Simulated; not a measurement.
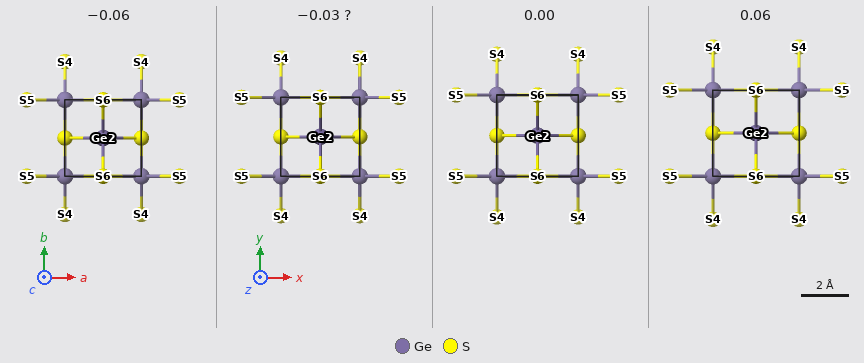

A scan of solid GeS2 (P4_2/nmc): the cell is strained equally along x and y, with the atoms kept at their fractional coordinates. x, y and z are the Cartesian axes of the input. The picture is a ball-and-stick view of the cell of the calculation, repeated 1 × 1 × 1 with one cell outlined, seen along the c axis.

The calculation used an electronic-structure code, DFT PBEsol, scalar-relativistic, plane waves, PAW. Set-up: plane-wave cutoff 420 eV; k-point mesh 8 × 8 × 4; occupations gaussian; smearing width 0.05 eV; no spin polarisation. Energies (free energies at the smearing named) are counted from the relaxed crystal.

| strain | E − E(ref) (meV/atom) |
| --- | --- |
| −0.0600 | 96.1 |
| −0.0450 | 51.9 |
| −0.0300 | ? |
| −0.0150 | 5.3 |
| 0.0000 | 0.0 |
| 0.0150 | 4.9 |
| 0.0300 | 18.9 |
| 0.0450 | 41.0 |
| 0.0525 | 54.7 |
| 0.0600 | 70.1 |

One row is withheld. What is its energy?

Answer. A straight line between the two neighbours gives 28.6 meV/atom. A cubic through the four nearest rows (−0.0600, −0.0450, −0.0150, 0.0000) gives, with Lagrange weights, (−0.1667)(96.1) + (0.6667)(51.9) + (0.6667)(5.3) + (−0.1667)(0.0) = 22.1 meV/atom. The calculation gives 22.1 meV/atom, so the cubic is right to the digits shown and the straight line 6.5 meV/atom too high, as the curve bends upwards here.

The whole profile:

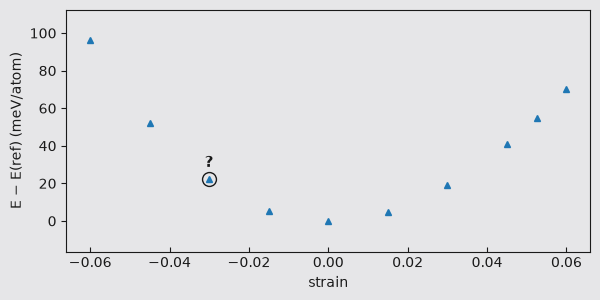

Cost: 10 of the runs behind this (PBEsol single point; inputs of 6 atoms) needed 7.9 to 13 s of wall time each (median 10 s), on one thread of Arm Neoverse V2. Launch command: `dft run input.yaml --threads 1 --pin off --max-ram 2560MiB --backend cpu --events-out ev --progress --plain --runs-dir out`. The hosts were shared, so the times are rough. The program was a development build.
